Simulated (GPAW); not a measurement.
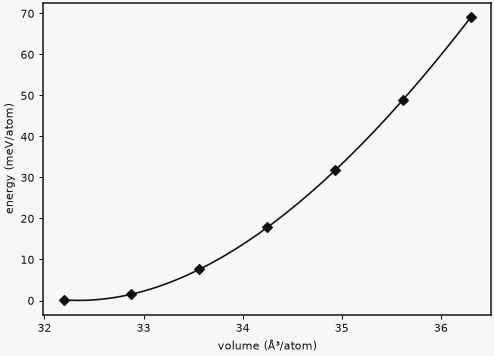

The plot gives the computed energy against volume for Bi₂Te₂Se, space group R-3m (No. 166).

Structure:
```xyz
5
Lattice="2.1610 1.2476 10.5856 -2.1610 1.2476 10.5856 0.0000 -2.4953 10.5856" Properties=species:S:1:pos:R:3 pbc="T T T"
Bi    0.0000    0.0000   12.4398
Bi    0.0000    0.0000   19.3169
Te    0.0000    0.0000   24.7831
Te    0.0000    0.0000    6.9736
Se    0.0000    0.0000    0.0000
```

Calculation (GPAW 26.7.0): PAW DFT in plane waves, on a grid or in atomic orbitals, no spin polarisation; energies at scaled volumes of the given cell, shape and fractions fixed, counted from the fit's minimum, third-order Birch-Murnaghan fit. Level: LDA.

k mesh 5×5×5; occupations Fermi–Dirac; smearing width 0.05 eV; potentials GPAW PAW data sets (gpaw data 1.2.1); wave cutoff 600 eV; program settings basis pw.

From this curve and the settings, what does the calculation give for the pressure at the same points?

The pressure falls from 0.25 GPa at volume 32.19 Å³/atom to −5.05 GPa at 36.30 Å³/atom, and changes sign near 32.34 Å³/atom.

```
volume (Å³/atom)  pressure (GPa)
           32.19            0.25
           32.88           -0.91
           33.56           -1.95
           34.25           -2.86
           34.93           -3.68
           35.62           -4.41
           36.30           -5.05
```

Note: spin-orbit coupling left out, heavy elements; shape and atomic fractions are frozen while scaling, which makes layered, chain and framework solids too stiff.

The LDA equation of state behind this (5 atoms in its input) took 4.9 min (wall time) on 4 MPI ranks of AMD EPYC 9R45 (Zen 5). The host was shared with other jobs.
